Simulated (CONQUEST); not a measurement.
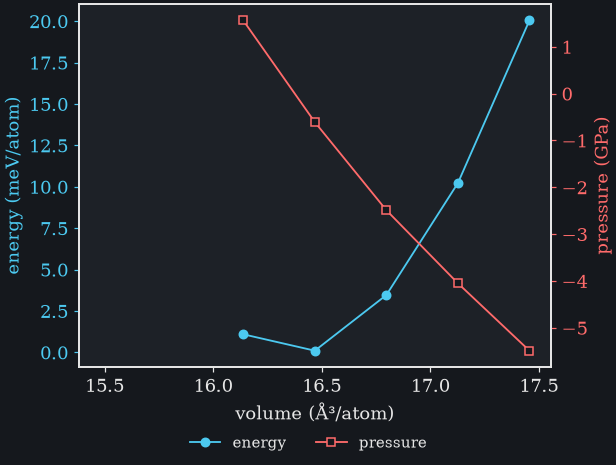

Plotted: energy and pressure against volume for CdO, space group P6_3mc (No. 186).

Cell as given: a = 3.644 Å, b = 5.728 Å, c = 6.311 Å, α = 90.00°, β = 90.00°, γ = 90.00°; 8 atoms.

Computed with CONQUEST 1.3: DFT in numerical atomic orbitals with pseudopotentials, no spin polarisation; energies at scaled volumes of the given cell, shape and fractions fixed, counted from the fit's minimum, third-order Birch-Murnaghan fit. Level: PBEsol.

```json
{"setting": "k mesh", "value": "7×5×4"}
{"setting": "occupations", "value": "Fermi–Dirac"}
{"setting": "smearing width", "value": "0.05 eV"}
{"setting": "potentials", "value": "PseudoDojo NC PBEsol"}
{"setting": "program settings", "value": "basis DZP, grid points 40,60,72"}
```

The points at volume 15.48 Å³/atom and 15.81 Å³/atom are left out of the plot. What values does the calculation give there?

```tsv
volume (Å³/atom)	energy (meV/atom)	pressure (GPa)
15.48	17.18	6.54
15.81	6.47	3.86
```

Keep in mind: shape and atomic fractions are frozen while scaling, which makes layered, chain and framework solids too stiff.

The PBEsol equation of state behind this took 9.8 min (wall time) on one thread of Intel Xeon Platinum 8488C (Sapphire Rapids). The host was shared, so the time is rough.
